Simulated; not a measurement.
Run report: NiCl₂, single-point calculation (part 1 of 2)

NiCl₂ (R-3m, 3 atoms in the cell), computed with DFT, PBE+U, PAW with the program's default frozen-core files, scalar-relativistic, Ueff = 6 eV on Ni d, spin-polarised.

The structure derives from an entry of the Crystallography Open Database. It belongs to a series of runs on one base structure; here: U = 6 eV on Ni d, PAW files. Figures and captions count atoms from 1; the log counts them from 0 in places.

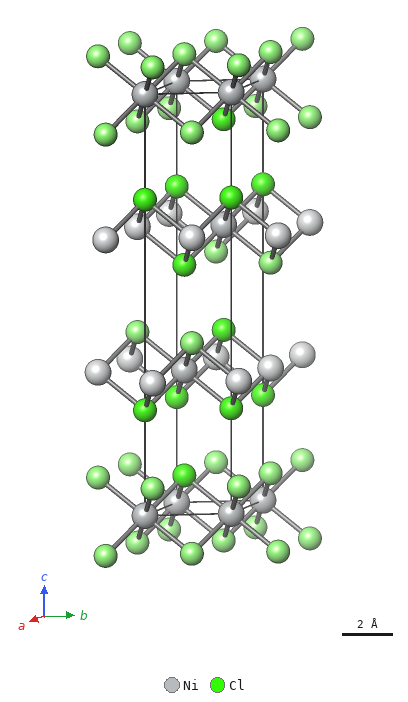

**Figure 1.** The structure as given in the input (ball-and-stick view of the cell 3 times as large as that of the calculation, set on its symmetry axes, seen slightly off an axis; neighbours outside the cell are drawn fainter). Near neighbours in the crystal (not all of them lie inside the picture): Ni has 6 Cl at 2.50 Å; Cl has 3 Ni at 2.50 Å.

### Key numbers

- outcome: converged
- space group (tolerance 0.01 Å): R-3m (166)
- electrons treated: 32
- free energy: −7999.3387 eV
- Fermi energy: 5.432 eV
- net moment of the cell: 2.00 μB
- integrated absolute moment: 2.03 μB
- pressure: −2.61 GPa
- electronic character: gap of 2.83 eV
- largest force (length of the vector): 0.952 eV/Å
- hardware: 2 threads of Intel Xeon Gold (Sapphire Rapids), 64 GiB of memory available, shared host
- wall time: 45 s (CPU time 88 s)
- peak memory: 2.3 GiB

### Remarks

Gaps of Fe, Co and Ni magnets come out somewhat low on these PAW datasets.

### Input
```yaml
crystal:
  lattice:
    - [1.7715, 1.0227760019, 5.7783333333]
    - [-1.7715, 1.0227760019, 5.7783333333]
    - [0.0, -2.0455520037, 5.7783333333]
  atoms:
    - { symbol: Ni, position: [0.0, 0.0, 0.0], spin: 1.5 }
    - { symbol: Cl, position: [0.25, 0.25, 0.25] }
    - { symbol: Cl, position: [0.75, 0.75, 0.75] }
magnetization:
  spin_polarized: true
kpoints:
  mp_grid: { grid: [11, 11, 11] }
scf:
  occupations: { method: fermi_dirac, width: 0.08 }
hamiltonian:
  xc: pbe
  pseudopotentials: { kind: paw }
  hubbard: { sites: [{ species: Ni, l: d, u_eff: 6 }] }
output:
  forces: true
  stress: true
  eigenvalues: true
  hubbard: { sites: [{ species: Ni, l: d }] }
  populations: true
  dos: { projected: true, de: 0.1, e_range: [-10, 8] }
  write_density: true
  write_potential: true
  elf: true
  volumetric_format: npy
```

Command:
```bash
dft run input.yaml --threads 2 --pin off --max-ram 6144MiB --backend cpu --events-out ev --progress --plain --runs-dir out
```

### What the program printed
```
basis.fft_grid_basis auto: the FFT boxes are laid along the combinations [[1, -1, 0], [0, 1, 0], [0, -1, 1]] of the cell's own vectors, 3.543, 6.130 and 3.543 Å long. The dense box has 24×45×24 points. Along the cell's own vectors, as sized, it would have 45×45×45, 3.52 times as many. Of the 12 symmetry operations that the crystal satisfies within crystal.symmetry.tolerance (time reversal apart; of a slab, those that keep its plane) the dense box along the cell's own vectors carries 12, and the one as laid loses 8 of those. basis.fft_grid_basis: typed keeps the cell's own vectors: state it where this run's energies or levels are differenced outside the engine with another run's, or held beside a run that keeps those vectors. Those combinations have planes normal to reciprocal vector 3, as the cell's own vectors have. Each planar average written beside output.write_density, output.write_potential has a row for each plane of the box: 24. The volumetric files lie along those combinations, not along the cell's own vectors: a cube or XSF file states them, and fields.json those of NumPy files.
Ni: projections on atomic orbitals take those of the free atom [Ne] 3s2 3p6 3d8 4s2, of charge +0.00 (hamiltonian.pseudopotentials.projection_atoms); the dataset's partial waves leave at most 1.6e-6 of an orbital's norm unspanned inside its sphere
Cl: projections on atomic orbitals take those of the free atom [Ne] 3s2 3p5, of charge +0.00 (hamiltonian.pseudopotentials.projection_atoms); the dataset's partial waves leave at most 2.1e-7 of an orbital's norm unspanned inside its sphere
Engine: dft, x86_64-unknown-linux-gnu
Pseudopotentials: kind: paw
Pseudopotential: Ni, paw, valence charge 18, recommended cutoff 420 eV (normal), Ni.paw
Pseudopotential: Cl, paw, valence charge 7, recommended cutoff 420 eV (normal), Cl.paw
Functional definition: PBE
  parameter kappa = 0.804
  parameter beta = 0.06672455060314922
  exchange = pbe_x(kappa = kappa, mu = beta*pi^2/3)
  correlation = pbe_c(beta = beta)
Crystal: 3 atoms, lattice volume = 62.817 Å³
Basis set: ecut = 420 eV, 1219 PW (Γ), FFT grids on a1−a2, a2, −a2+a3, exchange–correlation on 48×90×48 points (8 copies of the dense FFT grid, shifted against one another)
Bands: 21, of which v1, the nominal top of the filled ones, is band 16 counted from 1 (15 counted from 0)
Symmetry: 12 space group operations
Space group: R-3m (ITA 166), of the structure as read, at distance tolerance 4.0e-5 Å
Magnetic group: BNS 166.97 (UNI 1327), of the structure as read, at distance tolerance 4.0e-5 Å
k-points: 146 of 1331
Non-local potential: Ni, projectors of the file, l = 0: 3, l = 1: 2, l = 2: 3, l = 3: 1
Non-local potential: Cl, projectors of the file, l = 0: 2, l = 1: 2, l = 2: 2
PAW form: soft (Blöchl's): semilocal exchange-correlation on the pseudo side does not see the compensation charge
PAW one-centre angular grid: Ni, 590 points (default); XC on 64 Gauss nodes
PAW one-centre angular grid: Cl, 110 points (default); XC on 64 Gauss nodes
Initial density: superposition of atomic densities (chi_scale 0.1, normalization cell, long waves kept (reshape's long-wave potential 0.27 eV rms))
Starting moments: Σ|m| = 1.5 μB on 1 of 3 sites
Initial wavefunctions: pseudopotential atomic-orbital guess
Functional: x = pbe(κ = 0.804, μ = 0.2195149727645171), c = pbe(β = 0.06672455060314922)
SCF iter   1: F=—  HF=-8010.428598 eV  |F-HF|=—  |Δ(HF+E_count)|=         —  Δρ=2.50e-1 (↑8.75e-2 ↓2.50e-1)  dr2=7.18e1  dr2_m=4.05e0  M=0.247 μB ∫|m|=0.258 μB  β_m=0.30  ethr=3.10e-3  ⟨swp⟩=5.2  Hψ=27495  notcnv=0
preconditioner: auto → Kerker (q_TF=auto, 2.438 Å⁻¹)  [metal: Δε(μ)=0.001 eV  Ē_g=13.030 eV  σ=0.080 eV  W_gap=0.00  n_scr=16 (ndim 8)  ℏωp=23.0 eV  f_vac=0.046  D(μ)=5.31/eV (n_scr^D=60)]
spin=Collinear: Kerker preconditioning applied to the charge; magnetization (m = ρ↑ − ρ↓) channel mixes plain (no charge-response kernel on spin).
SCF iter   2: F=—  HF=-7998.936037 eV  |F-HF|=—  |Δ(HF+E_count)|=    1.15e1  Δρ=5.74e-2 (↑2.43e-2 ↓5.74e-2)  dr2=9.17e0  dr2_m=3.35e-1  M=1.416 μB ∫|m|=1.426 μB  β_m=0.30  ethr=3.10e-3  ⟨swp⟩=3.9  Hψ=19498  notcnv=0
SCF iter   3: F=—  HF=-7997.771121 eV  |F-HF|=—  |Δ(HF+E_count)|=    1.16e0  Δρ=5.51e-2 (↑2.20e-2 ↓5.51e-2)  dr2=1.56e0  dr2_m=5.07e-1  M=1.974 μB ∫|m|=1.986 μB  β_m=1.00  ethr=3.10e-3  ⟨swp⟩=3.5  Hψ=11972  notcnv=0
SCF iter   4: F=—  HF=-7997.986959 eV  |F-HF|=—  |Δ(HF+E_count)|=   2.16e-1  Δρ=2.26e-2 (↑1.84e-2 ↓2.26e-2)  dr2=1.67e0  dr2_m=6.16e-3  M=1.994 μB ∫|m|=2.041 μB  β_m=0.30  ethr=3.10e-3  ⟨swp⟩=2.1  Hψ=14440  notcnv=0
SCF iter   5: F=—  HF=-7999.062750 eV  |F-HF|=—  |Δ(HF+E_count)|=    1.08e0  Δρ=7.69e-2 (↑1.43e-2 ↓7.69e-2)  dr2=4.90e0  dr2_m=6.46e-1  M=2.000 μB ∫|m|=2.061 μB  β_m=1.00  ethr=3.10e-3  ⟨swp⟩=4.1  Hψ=12260  notcnv=0
SCF iter   6: F=—  HF=-7998.654838 eV  |F-HF|=—  |Δ(HF+E_count)|=   4.08e-1  Δρ=2.00e-2 (↑2.00e-2 ↓1.81e-2)  dr2=9.28e-1  dr2_m=6.47e-4  M=2.000 μB ∫|m|=2.038 μB  β_m=0.30  ethr=3.10e-3  ⟨swp⟩=3.5  Hψ=13177  notcnv=0
SCF iter   7: F=—  HF=-7998.891711 eV  |F-HF|=—  |Δ(HF+E_count)|=   2.37e-1  Δρ=1.07e-2 (↑5.01e-3 ↓1.07e-2)  dr2=6.61e-2  dr2_m=1.97e-2  M=2.000 μB ∫|m|=2.032 μB  β_m=0.30  ethr=2.90e-3  ⟨swp⟩=2.9  Hψ=11926  notcnv=0
Mixer restart at iter 7: flushing history
spin-set hold released at iteration 7 (site moments contracting): the magnetisation degrees of freedom join the quasi-Newton model from the next iteration; the mixer history was flushed
SCF iter   8: F=—  HF=-7999.075494 eV  |F-HF|=—  |Δ(HF+E_count)|=   1.84e-1  Δρ=3.55e-3 (↑3.55e-3 ↓2.81e-3)  dr2=1.74e-2  dr2_m=4.35e-4  M=2.000 μB ∫|m|=2.035 μB  β_m=0.65  ethr=2.07e-4  ⟨swp⟩=1.8  Hψ=8394  notcnv=0
SCF iter   9: F=—  HF=-7999.304521 eV  |F-HF|=—  |Δ(HF+E_count)|=   2.29e-1  Δρ=5.16e-3 (↑5.16e-3 ↓3.30e-3)  dr2=1.29e-2  dr2_m=5.58e-3  M=2.000 μB ∫|m|=2.037 μB  β_m=0.82  ethr=5.43e-5  ⟨swp⟩=2.1  Hψ=12279  notcnv=0
SCF iter  10: F=—  HF=-7999.353481 eV  |F-HF|=—  |Δ(HF+E_count)|=   4.90e-2  Δρ=7.84e-3 (↑3.39e-3 ↓7.84e-3)  dr2=6.13e-2  dr2_m=3.28e-3  M=2.000 μB ∫|m|=2.037 μB  β_m=0.73  ethr=4.04e-5  ⟨swp⟩=2.0  Hψ=14484  notcnv=0
SCF iter  11: F=—  HF=-7999.338727 eV  |F-HF|=—  |Δ(HF+E_count)|=   1.48e-2  Δρ=1.08e-3 (↑4.91e-4 ↓1.08e-3)  dr2=1.99e-3  dr2_m=1.47e-4  M=2.000 μB ∫|m|=2.034 μB  β_m=0.87  ethr=4.04e-5  ⟨swp⟩=2.0  Hψ=12266  notcnv=0
SCF iter  12: F=—  HF=-7999.338726 eV  |F-HF|=—  |Δ(HF+E_count)|=   9.97e-7  Δρ=1.07e-3 (↑1.02e-4 ↓1.07e-3)  dr2=6.37e-4  dr2_m=1.48e-4  M=2.000 μB ∫|m|=2.033 μB  β_m=0.93  ethr=6.21e-6  ⟨swp⟩=2.0  Hψ=10798  notcnv=0
SCF iter  13: F=—  HF=-7999.338725 eV  |F-HF|=—  |Δ(HF+E_count)|=   1.26e-6  Δρ=3.65e-4 (↑3.49e-5 ↓3.65e-4)  dr2=7.08e-5  dr2_m=1.81e-5  M=2.000 μB ∫|m|=2.033 μB  β_m=0.97  ethr=1.99e-6  ⟨swp⟩=1.9  Hψ=7189  notcnv=0
SCF iter  14: F=—  HF=-7999.338730 eV  |F-HF|=—  |Δ(HF+E_count)|=   4.51e-6  Δρ=6.65e-5 (↑1.17e-5 ↓6.65e-5)  dr2=8.78e-7  dr2_m=6.86e-7  M=2.000 μB ∫|m|=2.033 μB  β_m=0.98  ethr=2.21e-7  ⟨swp⟩=2.2  Hψ=9013  notcnv=0
SCF iter  15: F=—  HF=-7999.338734 eV  |F-HF|=—  |Δ(HF+E_count)|=   4.25e-6  Δρ=2.06e-5 (↑9.01e-6 ↓2.06e-5)  dr2=3.54e-7  dr2_m=3.87e-8  M=2.000 μB ∫|m|=2.033 μB  β_m=0.99  ethr=2.74e-9  ⟨swp⟩=2.0  Hψ=10768  notcnv=0
iter 16 met the thresholds in force, and the SCF goes on: an eigenvalue changes by 0.71 meV, over its tolerance of 0.50 meV (output.eigenvalues, Limitations)
SCF iter  16: F=-7999.338734 eV  HF=-7999.338734 eV  |F-HF|=3.68e-8  |Δ(HF+E_count)|=   2.62e-7  Δρ=4.13e-6 (↑2.83e-6 ↓4.13e-6)  dr2=2.77e-8  dr2_m=1.03e-9  M=2.000 μB ∫|m|=2.033 μB  β_m=1.00  ethr=3.13e-10  ⟨swp⟩=6.3  Hψ=39049  notcnv=0
SCF iter  17: F=-7999.338734 eV  HF=-7999.338734 eV  |F-HF|=3.83e-9  |Δ(HF+E_count)|=   4.85e-8  Δρ=1.29e-6 (↑9.29e-7 ↓1.29e-6)  dr2=3.34e-9  dr2_m=8.76e-11  M=2.000 μB ∫|m|=2.033 μB  ethr=8.67e-11  ⟨swp⟩=5.2  Hψ=35119  notcnv=0
SCF 1 converged in 17 iterations: F = -7999.338734 eV  dr2 = 3.34e-9
  greatest PAW one-centre occupation: 1.002 electrons in one spin orbital (limit 2), on the Ni atom at site 0 (counted from 0), in its partial waves of l = 1
Symmetry: 4 space group operations
k-points: 366 of 1331
Initial density: read from a saved state, or passed on in memory by an earlier SCF of this step, an earlier step, the calling program or the single point that the run made first
Starting moments: Σ|m| = 1.5 μB on 1 of 3 sites; this step starts from the density that it was given
Initial wavefunctions: those read from a saved state, or passed on in memory by an earlier step or the calling program
iter 1 solved again at ethr=1.04e-11 eV; its pass at ethr=3.13e-6 eV (dr2=3.34e-9 eV) is discarded
SCF iter   1: F=—  HF=-7999.338734 eV  |F-HF|=—  |Δ(HF+E_count)|=         —  Δρ=1.29e-6 (↑9.29e-7 ↓1.29e-6)  dr2=3.34e-9  dr2_m=8.76e-11  M=2.000 μB ∫|m|=2.033 μB  ethr=1.04e-11  ⟨swp⟩=1.0  Hψ=84984  notcnv=0
preconditioner: auto → none  [insulator: Δε(μ)=2.826 eV  Ē_g=12.053 eV  σ=0.080 eV  W_gap=1.00  n_scr=16 (ndim 8)  ℏωp=23.0 eV  f_vac=0.076  D(μ)=0.00/eV (n_scr^D=0)  ε∞_Penn≈4.6]
SCF iter   2: F=—  HF=-7999.333817 eV  |F-HF|=—  |Δ(HF+E_count)|=   4.92e-3  Δρ=1.82e-3 (↑6.78e-4 ↓1.82e-3)  dr2=3.73e-3  dr2_m=2.06e-4  M=2.000 μB ∫|m|=2.033 μB  ethr=3.13e-6  ⟨swp⟩=1.0  Hψ=76188  notcnv=0
SCF iter   3: F=—  HF=-7999.338705 eV  |F-HF|=—  |Δ(HF+E_count)|=   4.89e-3  Δρ=9.64e-5 (↑7.76e-5 ↓9.64e-5)  dr2=8.08e-6  dr2_m=5.64e-7  M=2.000 μB ∫|m|=2.033 μB  ethr=3.13e-6  ⟨swp⟩=1.0  Hψ=35840  notcnv=0
SCF iter   4: F=-7999.338734 eV  HF=-7999.338734 eV  |F-HF|=3.72e-10  |Δ(HF+E_count)|=   2.91e-5  Δρ=3.77e-6 (↑2.75e-6 ↓3.77e-6)  dr2=6.28e-9  dr2_m=2.63e-9  M=2.000 μB ∫|m|=2.033 μB  ethr=3.13e-10  ⟨swp⟩=1.8  Hψ=38049  notcnv=0
SCF 2 converged in 4 iterations: F = -7999.338734 eV  dr2 = 6.28e-9
an SCF along what the orbitals of the run's state read of its open shells (or to have them read: on a GPU, or by another smearing), with 8 of the crystal's symmetry operations given up (366 k-points in place of 146), reached no lower state that the run goes on to. This is no proof of a minimum
SCF converged after 17 iterations
an eigenvalue changed by more than its tolerance at an iteration that met the thresholds in force, so the SCF went on 1 time: the last check found none over its tolerance
Magnetization: 2.0000 μB (17.0000 up, 15.0000 down)
Absolute magnetization: 2.0314 μB (∫|ρ↑−ρ↓|, with the PAW one-centre terms)
Spin contamination: 0.0019 ħ² per cell (⟨S²⟩ above its minimum at these occupations)
Per-site moments (μB) at R_I (Å): [(1.7160446606121351, 1.032989613295132), (0.11404017622252549, 1.032989613295132), (0.11404017622252545, 1.032989613295132)]
Free energy (F): -7999.338734 eV
Harris-Foulkes:  -7999.338734 eV  (|F-HF|=3.83e-9)
Internal energy: -7999.338734 eV  (E = F + TS)
E sigma→0 (E₀):  -7999.338734 eV
Entropy (-TS):   -0.000000 eV (-0.000 meV/atom)
Fermi energy:    5.431702 eV
```
